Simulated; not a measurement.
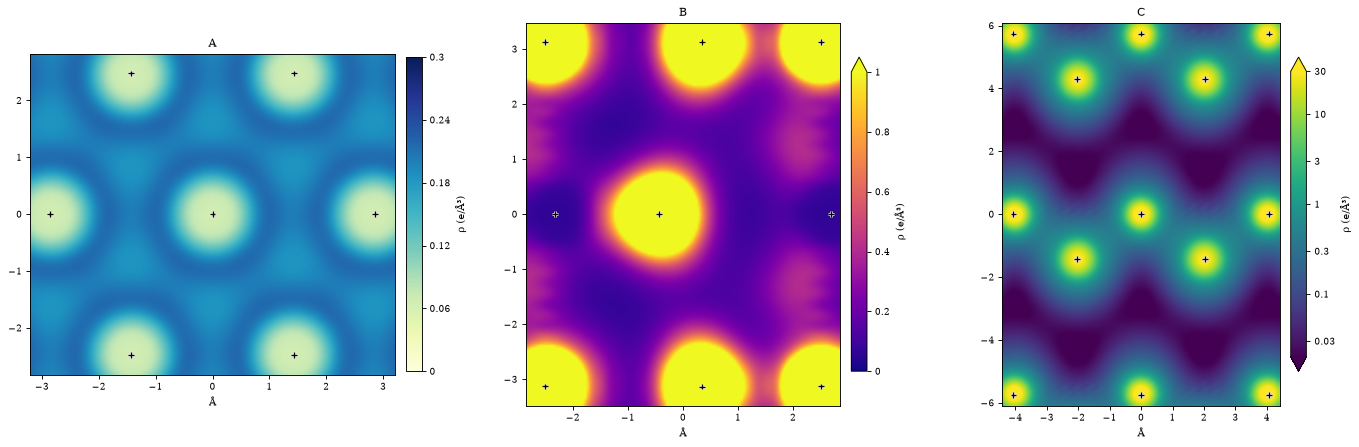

The valence pseudo-density of 3 systems, each on a plane through atoms (crosses mark nuclei in the plane).

Level of theory: DFT PBE, scalar-relativistic, plane waves, PAW.

System 1: Al, the (010) plane of the calculation cell. Space group Fm-3m.

```
Al
1.0
     4.04146   -4.04146    0.00000
     4.04146    0.00000    4.04146
     0.00000   -4.04146    4.04146
Al
8
Direct
  0.50000 0.00000 0.00000
  0.50000 0.00000 0.50000
  0.50000 0.50000 0.00000
  0.50000 0.50000 0.50000
  0.00000 0.00000 0.00000
  0.00000 0.00000 0.50000
  0.00000 0.50000 0.00000
  0.00000 0.50000 0.50000
```

System 2: Al7GeN8 (cell charge −1, with a compensating background) (cell with a defect), the (001) plane of the calculation cell. 

```cif
data_structure
_symmetry_space_group_name_H-M 'P 1'
_symmetry_Int_Tables_number 1
_cell_length_a 5.0180
_cell_length_b 6.2605
_cell_length_c 6.2605
_cell_angle_alpha 120.000
_cell_angle_beta 90.000
_cell_angle_gamma 90.000
_cell_volume 170.32
loop_
_atom_site_label
_atom_site_type_symbol
_atom_site_fract_x
_atom_site_fract_y
_atom_site_fract_z
_atom_site_occupancy
Ge1 Ge 0.95894 0.17024 0.33528 1
Al1 Al 0.99537 0.66913 0.33351 1
Al2 Al 0.99536 0.17197 0.83634 1
Al3 Al 0.99554 0.66917 0.83637 1
Al4 Al 0.49870 0.83170 0.16631 1
Al5 Al 0.49825 0.33912 0.16636 1
Al6 Al 0.49320 0.83670 0.66878 1
Al7 Al 0.49871 0.33919 0.67376 1
N1 N 0.52841 0.16999 0.33549 1
N2 N 0.37150 0.67179 0.33894 1
N3 N 0.37151 0.16655 0.83369 1
N4 N 0.37168 0.67177 0.83373 1
N5 N 0.86780 0.80105 0.15088 1
N6 N 0.86722 0.35478 0.15070 1
N7 N 0.87357 0.83674 0.66874 1
N8 N 0.86781 0.35466 0.70448 1
```

System 3: GaAs, the (011̄) plane of the calculation cell. Space group F-43m.

### Which map belongs to which system?

Panel A is system 1, Al: the plane holds Al. Al–Al (2.86 Å): ρ is about 0.2 e/Å³ halfway. Panel B is system 2, Al7GeN8: the plane holds Ge, Al and N. Al–N (1.89 Å): the density is about 0.69 e/Å³ at the midpoint. Panel C is system 3, GaAs: the plane holds Ga and As. Ga–As (2.49 Å): ρ at the midpoint is about 0.47 e/Å³.

Wall time of the runs: PBE single point (2 runs, 8 to 16 atoms), 0.88 to 7.9 s each; PBE relaxation (16 atoms), 15 s. They ran on 2 threads of Intel Xeon 6975P-C (Granite Rapids). Launch command: `dft run input.yaml --threads 2 --pin off --max-ram 5120MiB --backend cpu --events-out ev --progress --plain --runs-dir out`. Each time covers all that its run computed. The hosts were shared, so the times are rough. The program was a development build.
